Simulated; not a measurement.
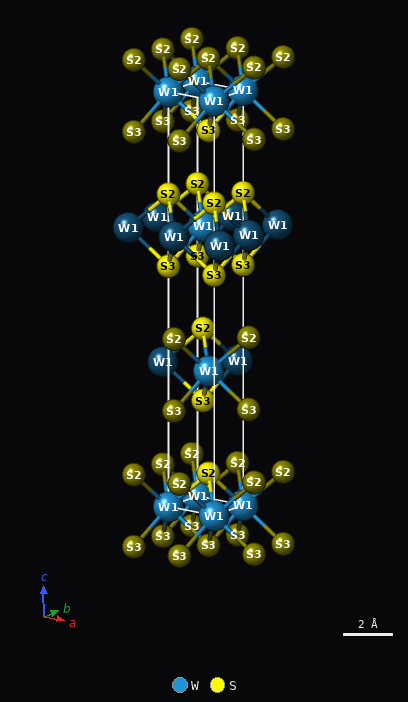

Fig. 1: The input geometry of the first run (ball-and-stick view of the cell 3 times as large as that of the calculation, set on its symmetry axes, seen slightly off an axis; neighbours outside the cell are drawn fainter; atoms are numbered from 1 in the order of the input).

**Mending a single-point calculation on WS2**

System: WS2 (3 atoms in the cell).
Method of the first run: DFT, PBE, dispersion d3bj, plane waves, PAW, PAW set soft_1.

The structure derives from an entry of the Crystallography Open Database. Text and figures count atoms from 1; the logs count them from 0 in places.

Input file, the first run:
```yaml
crystal:
  lattice:
    - [1.54705, 0.8931897339, 5.7496666667]
    - [-1.54705, 0.8931897339, 5.7496666667]
    - [0.0, -1.7863794679, 5.7496666667]
  atoms:
    - { symbol: W, position: [0.9993440419, 0.9993440419, 0.9993440419] }
    - { symbol: S, position: [0.7527816504, 0.7527816504, 0.7527816504] }
    - { symbol: S, position: [0.5791743077, 0.5791743077, 0.5791743077] }
basis:
  ecutwfc: 420
kpoints:
  mp_grid: { grid: [12, 12, 12] }
hamiltonian:
  xc: pbe
  pseudopotentials: { kind: paw, paw: { folder: soft_1 } }
  dispersion: d3bj
scf:
  occupations: { method: gaussian, width: 0.05 }
  mixing: { algorithm: anderson, beta: 1.5, ndim: 1, preconditioner: none }
  max_iter: 75
output:
  forces: true
  eigenvalues: true
  stress: true
```

Launched with:
```bash
dft run input.yaml --threads 1 --pin off --max-ram 2048MiB --backend cpu --events-out ev --progress --plain --runs-dir out
```

Hardware: 1 thread of Arm Neoverse V1, 24 GiB of memory available, shared host.

Output (the first run):
```
Error: invalid value for `scf.mixing.beta`: must be finite and in (0, 1]; got 1.5
```

> What should be changed in this input?

This input holds a deliberate fault: mixing far too strong (`scf.mixing`). Undamped mixing lets the charge slosh. The program refused the input: “invalid value for `scf.mixing.beta`: must be finite and in (0, 1]; got 1.5”

A run of the same system that converges differs from this input as follows (lines with − go, lines with + come):
```diff
-  mixing: { algorithm: anderson, beta: 1.5, ndim: 1, preconditioner: none }
-  max_iter: 75
```

Output, shortened to warnings, some set-up lines, iterations and results (the second run):
```
Basis set: ecut = 420 eV, 937 PW (Γ), FFT grids on a1−a3, a2−a3, a3, exchange–correlation on 48×48×90 points (8 copies of the dense FFT grid, shifted against one another)
Symmetry: 6 space group operations
k-points: 189 of 1728 (time reversal used)
Initial density: superposition of atomic densities (chi_scale 0.1, normalization cell, long waves kept (reshape's long-wave potential 0.02 eV rms))
[...]
SCF iter   1: F=—  HF=-12193.973610 eV  |F-HF|=—  |Δ(HF+E_count)|=         —  Δρ=4.58e-2  dr2=1.71e0  ethr=3.10e-3  ⟨swp⟩=6.3  Hψ=20113  notcnv=0
SCF iter   2: F=—  HF=-12193.527289 eV  |F-HF|=—  |Δ(HF+E_count)|=   4.46e-1  Δρ=1.97e-2  dr2=1.93e-1  ethr=3.10e-3  ⟨swp⟩=3.0  Hψ=7342  notcnv=0
SCF iter   3: F=—  HF=-12193.492646 eV  |F-HF|=—  |Δ(HF+E_count)|=   3.46e-2  Δρ=1.03e-2  dr2=2.65e-2  ethr=7.42e-4  ⟨swp⟩=3.0  Hψ=5323  notcnv=0
SCF iter   4: F=—  HF=-12193.489420 eV  |F-HF|=—  |Δ(HF+E_count)|=   3.23e-3  Δρ=1.43e-3  dr2=9.17e-4  ethr=1.02e-4  ⟨swp⟩=2.4  Hψ=5338  notcnv=0
SCF iter   5: F=—  HF=-12193.489384 eV  |F-HF|=—  |Δ(HF+E_count)|=   3.55e-5  Δρ=1.85e-4  dr2=1.09e-5  ethr=3.53e-6  ⟨swp⟩=2.3  Hψ=4974  notcnv=0
SCF iter   6: F=—  HF=-12193.489396 eV  |F-HF|=—  |Δ(HF+E_count)|=   1.16e-5  Δρ=3.70e-5  dr2=3.58e-7  ethr=4.19e-8  ⟨swp⟩=2.2  Hψ=5737  notcnv=0
SCF iter   7: F=-12193.489396 eV  HF=-12193.489396 eV  |F-HF|=1.29e-8  |Δ(HF+E_count)|=   1.44e-7  Δρ=6.74e-6  dr2=2.90e-8  ethr=3.85e-10  ⟨swp⟩=8.0  Hψ=17883  notcnv=0
SCF 1 converged in 7 iterations: F = -12193.489396 eV  dr2 = 2.90e-8
SCF converged after 7 iterations
Free energy (F): -12193.489396 eV
Harris-Foulkes:  -12193.489396 eV  (|F-HF|=1.29e-8)
Internal energy: -12193.489396 eV  (E = F + TS)
E sigma→0 (E₀):  -12193.489396 eV
Fermi energy:    14.432999 eV
--- Per-component energies (eV) ---
  E_band       = -142.888001
  E_kinetic    = 644.879253
  E_local      = -1521.243839  (includes V_loc(G=0)·N_el)
  E_nonlocal   = 44.439964
  E_hartree    = 636.872643
  E_xc         = -449.731053
  E_vxc        = -402.455231  (∫ρ·V_xc dr)
  E_paw        = -9795.513761  (= ΣΔE_a)
  E_vpaw       = -182.249605  (= ΣTr[D̂ρ^β])
  E_aug_tail   = 0.000148  (compensation charges beyond the density's cutoff)
  E_ewald      = -1751.751896
  E_disp       = -1.440854  (pairwise vdW)
  E_smearing   = -0.000000  (= −TS)
  E_closure    = 0.000000  (closes the sum)
  Σ components = -12193.489396   (vs F -12193.489396, Δ=0.00e0)
--- Forces (eV/Å), atoms counted from 1 ---
  atom   1  W      0.00000000    -0.00000000     0.00259826
  atom   2  S      0.00000000    -0.00000000     2.16036495
  atom   3  S      0.00000000     0.00000000    -2.16293057
  max |Σ_I F_I| component: 3.26e-5 eV/Å
--- Stress (GPa, compression-positive) ---
       16.351549       0.000000       0.000000
        0.000000      16.351549      -0.000000
        0.000000      -0.000000      24.101680
  P = ⅓ Tr σ = 18.9349 GPa (189.349 kbar)
```

The two runs side by side:

| quantity | the first run | the second run |
| --- | --- | --- |
| outcome | refused | converged |
| free energy per atom (eV) | – | −4064.4965 |
| gap on the mesh (eV) | – | 0.70 |
| pressure (GPa) | – | 18.93 |
| volume per atom (Å³) | – | 15.89 |
| largest force (eV/Å) | – | 2.163 |
| SCF iterations | – | 7 |
| irreducible k-points | – | 189 |
| plane waves at Γ | – | 937 |

Notes on the second run: Spin–orbit coupling is left out, which matters for W. The cell is under a pressure of 18.9 GPa at this level, so it is not at its volume of zero pressure.
